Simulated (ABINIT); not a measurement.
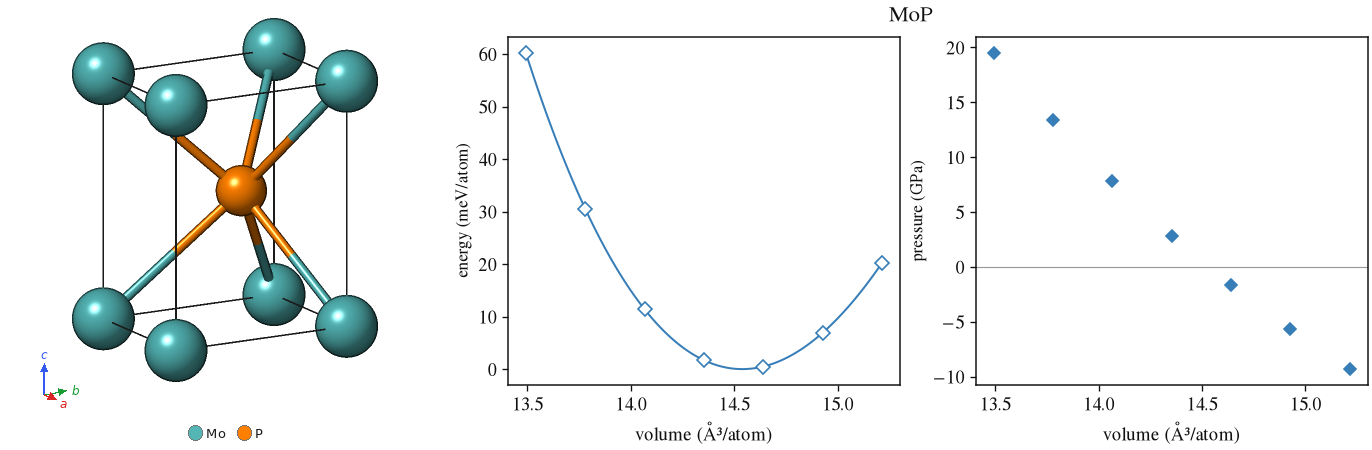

The figure shows the energy and pressure against volume for MoP, space group P-6m2 (No. 187). The conventional cell is drawn beside the plot.

Cell as given: a = 3.223 Å, b = 3.223 Å, c = 3.191 Å, α = 90.00°, β = 90.00°, γ = 120.00°; 2 atoms.

How it was computed, with ABINIT 10.8.3: plane-wave DFT, no spin polarisation; energies at scaled volumes of the given cell, shape and fractions fixed, counted from the fit's minimum, third-order Birch-Murnaghan fit. Level: PBE.

k mesh 10×10×8; occupations Fermi–Dirac; smearing width 0.05 eV; potentials JTH PAW PBE v2.0; wave cutoff 544.2 eV; program settings ecut fine grid 1088.46 eV.

Tabulate the plotted points.

| volume (Å³/atom) | energy (meV/atom) | pressure (GPa) |
| --- | --- | --- |
| 13.49 | 60.26 | 19.53 |
| 13.78 | 30.58 | 13.35 |
| 14.07 | 11.41 | 7.80 |
| 14.35 | 1.71 | 2.81 |
| 14.64 | 0.48 | −1.68 |
| 14.93 | 6.90 | −5.71 |
| 15.21 | 20.18 | −9.32 |

Limits of the calculation: pressures at fixed basis lie under the slope of the energies; the atomic fractions, and in a volume scan the shape, are frozen while scaling, which makes layered, chain and framework solids too stiff.

The PBE equation of state behind this (2 atoms in its input) needed 2.5 min (wall time) on one thread of Arm Neoverse V1. Command: `abinit run.abi > log 2>&1`. The host was shared with other jobs, which can slow a run.
